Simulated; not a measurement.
## C: a changed input and its effect

System: C (Fd-3m, 2 atoms in the cell).
Method of run 1: Kohn-Sham DFT of a periodic cell, r2SCAN, built-in PAW, no spin polarisation.

The structure derives from an entry of the Crystallography Open Database. Text and figures count atoms from 1; the logs count them from 0 in places.

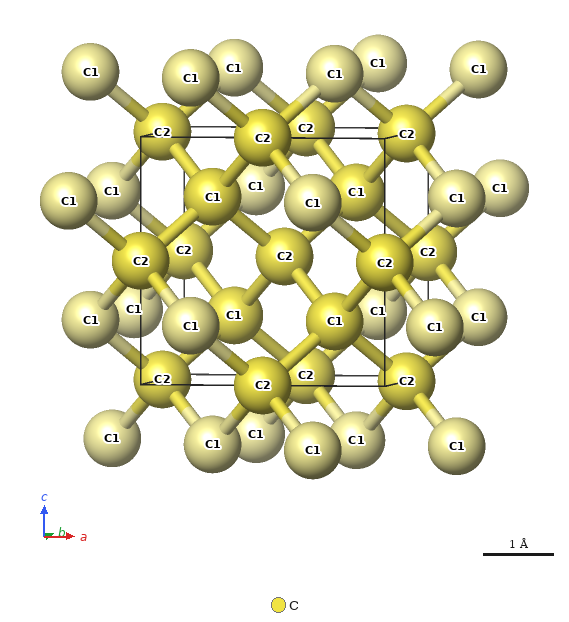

Figure 1. The input geometry (ball-and-stick view of the cell 4 times as large as that of the calculation, set on its symmetry axes, seen at an oblique angle; neighbours outside the cell are drawn fainter; atoms are numbered from 1 in the order of the input). Near neighbours in the crystal (not all of them lie inside the picture): C has 4 C at 1.55 Å.

**The input, run 1**
```yaml
crystal:
  lattice:
    - [0.0, 1.7951807415, 1.7951807415]
    - [1.7951807415, 0.0, 1.7951807415]
    - [1.7951807415, 1.7951807415, 0.0]
  atoms:
    - { symbol: C, position: [0.75, 0.75, 0.75] }
    - { symbol: C, position: [0.5, 0.5, 0.5] }
hamiltonian:
  xc: r2scan
  pseudopotentials: { kind: paw }
kpoints:
  mp_grid: { grid: [13, 13, 13] }
scf:
  occupations: { method: fermi_dirac, width: 0.05 }
output:
  forces: true
  stress: true
  eigenvalues: true
```

Command:
```bash
dft run input.yaml --threads 2 --pin off --max-ram 5120MiB --backend cpu --events-out ev --progress --plain --runs-dir out
```

Hardware: 2 threads of AMD EPYC (Zen 3), 24 GiB of memory available, shared host.

**Output, shortened to warnings, some set-up lines, iterations and results (run 1)**
```
Basis set: ecut = 500 eV, 283 PW (Γ), exchange–correlation on 80×80×80 points (64 copies of the dense FFT grid, shifted against one another)
Symmetry: 48 space group operations
k-points: 84 of 2197
Initial density: superposition of atomic densities (neutral atoms: chi_scale 0, normalization atom), corrected by the library's trained network
[...]
SCF iter   1: F=—  HF=-503.047752 eV  |F-HF|=—  |Δ(HF+E_count)|=         —  Δρ=8.89e-3  dr2=2.45e-3  dr2_τ=3.60e-1  ethr=1.77e-3  ⟨swp⟩=5.1  Hψ=4505  notcnv=0
SCF iter   2: F=—  HF=-503.101513 eV  |F-HF|=—  |Δ(HF+E_count)|=   5.38e-2  Δρ=5.56e-3  dr2=9.91e-4  dr2_τ=5.59e-5  ethr=3.06e-5  ⟨swp⟩=2.0  Hψ=2016  notcnv=0
SCF iter   3: F=—  HF=-503.101536 eV  |F-HF|=—  |Δ(HF+E_count)|=   2.31e-5  Δρ=1.86e-3  dr2=1.20e-4  dr2_τ=1.57e-5  ethr=1.24e-5  ⟨swp⟩=2.0  Hψ=947  notcnv=0
SCF iter   4: F=—  HF=-503.101569 eV  |F-HF|=—  |Δ(HF+E_count)|=   3.25e-5  Δρ=4.21e-4  dr2=6.13e-6  dr2_τ=3.80e-7  ethr=1.50e-6  ⟨swp⟩=1.2  Hψ=717  notcnv=0
SCF iter   5: F=—  HF=-503.101571 eV  |F-HF|=—  |Δ(HF+E_count)|=   2.55e-6  Δρ=1.06e-4  dr2=3.93e-7  dr2_τ=4.26e-8  ethr=7.67e-8  ⟨swp⟩=1.3  Hψ=733  notcnv=0
SCF iter   6: F=-503.101571 eV  HF=-503.101571 eV  |F-HF|=1.55e-9  |Δ(HF+E_count)|=   2.29e-7  Δρ=6.98e-6  dr2=1.59e-9  dr2_τ=2.48e-10  ethr=1.25e-9  ⟨swp⟩=5.3  Hψ=3384  …
SCF 1 converged in 6 iterations: F = -503.101571 eV  dr2 = 1.59e-9
SCF converged after 6 iterations
Free energy (F): -503.101571 eV
Harris-Foulkes:  -503.101571 eV  (|F-HF|=1.55e-9)
Internal energy: -503.101571 eV  (E = F + TS)
E sigma→0 (E₀):  -503.101571 eV
Fermi energy:    15.070043 eV
--- Per-component energies (eV) ---
  E_band       = 28.418970
  E_kinetic    = 182.750802
  E_local      = -122.541899  (includes V_loc(G=0)·N_el)
  E_nonlocal   = 52.278774
  E_hartree    = 26.943492
  E_xc         = -95.495060
  E_vxc        = -131.937757  (∫ρ·V_xc dr)
  E_paw        = -201.316064  (= ΣΔE_a)
  E_vpaw       = -12.983933  (= ΣTr[D̂ρ^β])
  E_aug_tail   = 0.000008  (compensation charges beyond the density's cutoff)
  E_vtau       = 6.966028  (kinetic-family band-sum trace: ∫τ·v_τ [+ j·A + Jᵃ·Aᵃ] dr)
  E_ewald      = -345.672078
  E_core_change = -0.049547  (= ΣΔE_core)
  E_smearing   = -0.000000  (= −TS)
  E_closure    = 0.000000  (closes the sum)
  Σ components = -503.101571   (vs F -503.101571, Δ=0.00e0)
--- Forces (eV/Å), atoms counted from 1 ---
  atom   1  C     -0.00000000     0.00000000    -0.00000000
  atom   2  C     -0.00000000     0.00000000     0.00000000
  max |Σ_I F_I| component: 9.25e-17 eV/Å
--- Stress (GPa, compression-positive) ---
      -10.855822       0.000000      -0.000000
        0.000000     -10.855822       0.000000
       -0.000000      -0.000000     -10.855822
  P = ⅓ Tr σ = -10.8558 GPa (-108.558 kbar)
```

The input of run 2 differs as follows (lines with − go, lines with + come):
```diff
-  xc: r2scan
-  pseudopotentials: { kind: paw }
+  xc: pbe
+  pseudopotentials: { kind: paw, source: dft }
```

What does this change do to the results?

The total energies belong to different models, so their difference says nothing on which is more stable or more accurate. The gap on the mesh goes from 4.32 to 4.10 eV. The pressure goes from −10.86 to −6.66 GPa. The functional changes from r2SCAN to PBE. The number of SCF iterations is the same. The default cutoff goes from 500 to 820 eV with the change. The plane waves at Γ go from 283 to 609.

**Output, shortened to warnings, some set-up lines, iterations and results (run 2)**
```
Basis set: ecut = 820 eV, 609 PW (Γ), exchange–correlation on 48×48×48 points (8 copies of the dense FFT grid, shifted against one another)
Symmetry: 48 space group operations
k-points: 84 of 2197
Initial density: superposition of atomic densities (chi_scale 0.1, normalization cell)
[...]
SCF iter   1: F=—  HF=-502.191741 eV  |F-HF|=—  |Δ(HF+E_count)|=         —  Δρ=1.36e-1  dr2=1.52e0  ethr=3.10e-3  ⟨swp⟩=6.0  Hψ=5263  notcnv=0
SCF iter   2: F=—  HF=-501.695678 eV  |F-HF|=—  |Δ(HF+E_count)|=   4.96e-1  Δρ=5.75e-2  dr2=2.59e-1  ethr=3.10e-3  ⟨swp⟩=2.9  Hψ=1971  notcnv=0
SCF iter   3: F=—  HF=-501.615949 eV  |F-HF|=—  |Δ(HF+E_count)|=   7.97e-2  Δρ=3.39e-3  dr2=4.84e-4  ethr=3.10e-3  ⟨swp⟩=3.6  Hψ=1413  notcnv=0
SCF iter   4: F=—  HF=-501.616258 eV  |F-HF|=—  |Δ(HF+E_count)|=   3.09e-4  Δρ=3.13e-4  dr2=4.71e-6  ethr=6.05e-6  ⟨swp⟩=2.5  Hψ=1064  notcnv=0
SCF iter   5: F=—  HF=-501.616256 eV  |F-HF|=—  |Δ(HF+E_count)|=   1.53e-6  Δρ=1.68e-5  dr2=8.45e-9  ethr=5.89e-8  ⟨swp⟩=2.4  Hψ=990  notcnv=0
SCF iter   6: F=-501.616256 eV  HF=-501.616256 eV  |F-HF|=1.68e-11  |Δ(HF+E_count)|=   1.95e-8  Δρ=1.04e-6  dr2=5.77e-11  ethr=1.06e-10  ⟨swp⟩=3.5  Hψ=3586  notcnv=0
SCF 1 converged in 6 iterations: F = -501.616256 eV  dr2 = 5.77e-11
SCF converged after 6 iterations
Free energy (F): -501.616256 eV
Harris-Foulkes:  -501.616256 eV  (|F-HF|=1.68e-11)
Internal energy: -501.616256 eV  (E = F + TS)
E sigma→0 (E₀):  -501.616256 eV
Fermi energy:    15.033242 eV
--- Per-component energies (eV) ---
  E_band       = 33.228699
  E_kinetic    = 207.227293
  E_local      = -129.991913  (includes V_loc(G=0)·N_el)
  E_nonlocal   = 34.763593
  E_hartree    = 26.529036
  E_xc         = -104.627690
  E_vxc        = -126.167027  (∫ρ·V_xc dr)
  E_paw        = -189.844486  (= ΣΔE_a)
  E_vpaw       = -5.661248  (= ΣTr[D̂ρ^β])
  E_aug_tail   = -0.000012  (compensation charges beyond the density's cutoff)
  E_ewald      = -345.672078
  E_smearing   = -0.000000  (= −TS)
  E_closure    = 0.000000  (closes the sum)
  Σ components = -501.616256   (vs F -501.616256, Δ=0.00e0)
--- Forces (eV/Å), atoms counted from 1 ---
  atom   1  C      0.00000000     0.00000000     0.00000000
  atom   2  C      0.00000000    -0.00000000     0.00000000
  max |Σ_I F_I| component: 5.18e-16 eV/Å
--- Stress (GPa, compression-positive) ---
       -6.655256      -0.000000       0.000000
       -0.000000      -6.655256      -0.000000
       -0.000000      -0.000000      -6.655256
  P = ⅓ Tr σ = -6.6553 GPa (-66.553 kbar)
```

**The two runs side by side**

```csv
quantity,run 1,run 2
outcome,converged,converged
free energy per atom (eV),−251.5508,−250.8081
gap on the mesh (eV),4.32,4.10
pressure (GPa),−10.86,−6.66
largest force (eV/Å),0.000,0.000
SCF iterations,6,6
irreducible k-points,84,84
plane waves at Γ,283,609
wall time (shared host),0.83 s,0.67 s
```

For run 1: The cell is under a tension of 10.9 GPa at this level, so it is not at its volume of zero pressure. For run 2: The cell is under a tension of 6.7 GPa at this level, so it is not at its volume of zero pressure.
